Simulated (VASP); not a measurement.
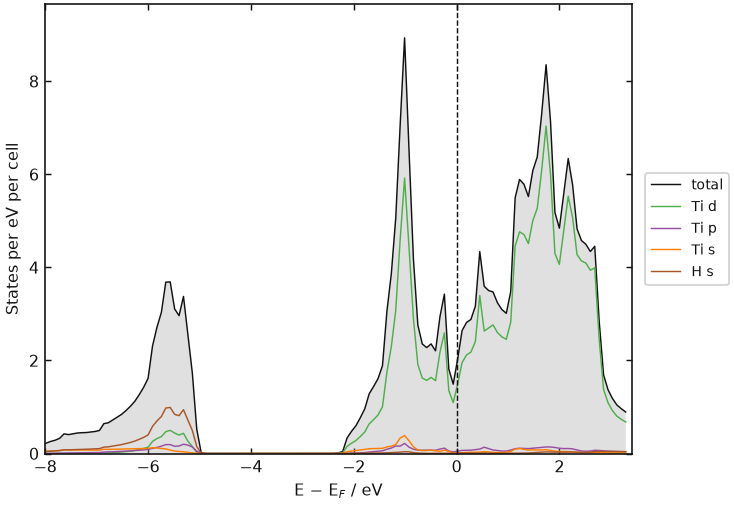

Density of states. Energies are counted from the Fermi level. The partial curves are projected inside the PAW spheres; the rest of the total lies in parts that aren't drawn and between the spheres.

Calculation on NiAs-type TiH, space group P6_3/mmc (No. 194), 4 atoms in the cell, volume scaled by a factor 1.25; a = 3.100 Å, c = 5.670 Å (hexagonal axes).

Computed with VASP: TB-mBJ, VASP PAW PBE potentials, release 64 (Ti_pv, H), no spin polarisation, no spin-orbit coupling, 11×11×5 k mesh in the self-consistent step, 520 eV cutoff, tetrahedron occupations.

Question: Metal or insulator, and how many states lie at the Fermi level?

Answer: It is a metal. The density of states is about 2 per eV and cell at the Fermi level (mean within 0.1 eV) and changes fast nearby: within 0.3 eV it runs from 1.5 to 3.4 per eV and cell.

Question: Which states dominate at the Fermi level?

Answer: By projected weight, the states within 0.3 eV of the Fermi level are Ti d almost alone (inside the spheres).

The density of states comes from the program's own step for it, whose mesh and broadening can differ from those of the self-consistent step. The PAW data sets were made with another functional. This is a model potential built to give gaps, with no total energy. The cell comes from a database of computed structures, and whether it is the stable form of this composition wasn't checked.

Cost: the VASP run behind this (4 atoms in its input) needed 2 min of wall time on one MPI rank of AMD EPYC 7R43 (Zen 3). The command was `mpirun -np 1 vasp_std > vasp.out`. The host was shared with other jobs.
